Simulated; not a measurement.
System: fluorite-type SnO2, space group Fm-3m (No. 225), 3 atoms in the primitive cell.

Space group Fm-3m (No. 225). a = 5.148 Å, b = 5.148 Å, c = 5.148 Å, α = 90.00°, β = 90.00°, γ = 90.00°
```
atom  site  symmetry       x       y       z
  Sn    4a      m-3m  0.0000  0.0000  0.0000
   O    8c      -43m  0.2500  0.2500  0.7500
```

Computed with an electronic-structure code: PBE, built-in PAW, no spin polarisation, no spin-orbit coupling, 9×9×9 k mesh, 420 eV cutoff, Fermi-Dirac smearing of 0.05 eV.

What will the band structure look like? The path is Γ–X–W–K–Γ–L–U–W–L–K|U–X.

A metal: 1 band crosses the Fermi level along this path. The first band beyond the electron count dips to 0.31 eV below the Fermi level at Γ, under the top of the band before it at W: an overlap of 0.17 eV. The holes that balance these electrons are too few to show here, so the Fermi level is uncertain on this mesh. Bands cross the Fermi level on Γ–X, K–Γ and Γ–L, and not on X–W, W–K, L–U, U–W, W–L, L–K and U–X.

The bands overlap only a little at an even electron count, and semilocal functionals can close small gaps, so the real material need not be a metal. The usual form of SnO2 is rutile.

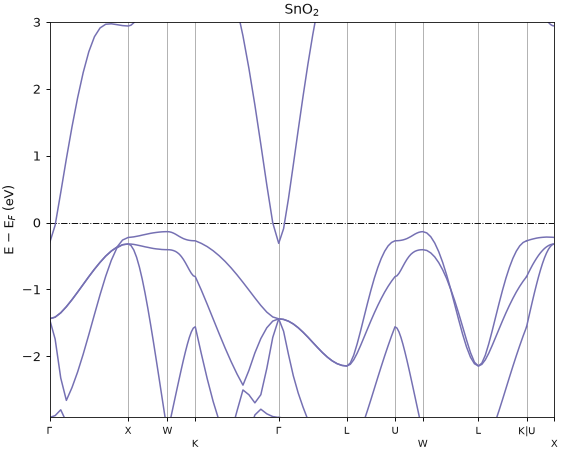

Band structure. Energies are counted from the Fermi level.

Timing: the PBE band structure behind this (3 atoms in its input) took 1.5 s on 2 threads of Arm Neoverse V2, with a peak memory of 0.29 GiB. Launch command: `dft run input.yaml --threads 2 --pin off --max-ram 5632MiB --backend cpu --events-out ev --progress --plain --runs-dir out`. The host was shared with other jobs. The program was a development build.
